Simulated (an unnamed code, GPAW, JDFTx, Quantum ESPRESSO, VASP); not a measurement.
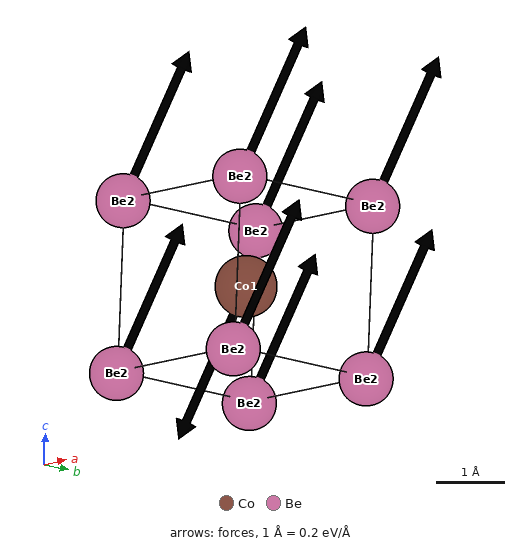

BeCo (2 atoms) with its atoms moved off their places at random, by some hundredths of an ångström. The arrows are the forces from JDFTx (PseudoDojo 0.5 standard with smoothed tails). The parent cell is a structure as deposited in the Crystallography Open Database.

```
Co Be
1.0
     2.60600    0.00000    0.00000
     0.00000    2.60600    0.00000
     0.00000    0.00000    2.60600
Co Be
1 1
Direct
  0.49708 0.50380 0.50797
  0.99031 0.99964 0.98884
```

The same cell was run in six programs or potential sets. Alike in all runs: functional PBE; k mesh 10 × 10 × 10 on the run's cell of 2 atoms; occupations fermi-dirac, width 0.05 eV; collinear spin, ferromagnetic start; no spin-orbit coupling. The table gives the Cartesian components of the force on Co1; with the net force removed, that on Be2 is equal and opposite.

| program | Fx on Co1 (eV/Å) | Fy on Co1 (eV/Å) | Fz on Co1 (eV/Å) |
| --- | --- | --- | --- |
| JDFTx (PseudoDojo 0.5 standard with smoothed tails) | -0.134 | -0.082 | -0.377 |
| GPAW (PAW data 1.2.1) | ? | ? | ? |
| unnamed-code LAPW (all-electron) | -0.133 | -0.082 | -0.372 |
| Quantum ESPRESSO (SSSP 1.3 efficiency) | -0.134 | -0.082 | -0.376 |
| JDFTx (PseudoDojo 0.5 standard) | -0.134 | -0.082 | -0.377 |
| VASP (PBE potentials, release 64 Co, Be) | -0.132 | -0.082 | -0.371 |

Estimate the row of GPAW (PAW data 1.2.1).

(-0.137, -0.084, -0.385) eV/Å on Co1. The medians of the other rows are -0.134, -0.082, -0.376 eV/Å.

How well do the programs agree?

The size of the force spans 0.403 to 0.417 eV/Å. Against the median force vectors, the rows deviate by 0.003 eV/Å rms as a rule, and GPAW (PAW data 1.2.1) most, by 0.009 eV/Å. With one functional throughout, the spread comes from potentials, basis sets and numerical settings, or from slightly different magnetic solutions. Deviations count direction as well as size.

Wall times with 2 atoms in the input: PBE single point in the unnamed code, 3.5 min on 2 threads. Time covers all that its run computed. The hosts were shared, so the times are rough. The unnamed code was a development build. Quantum ESPRESSO was version 7.5.
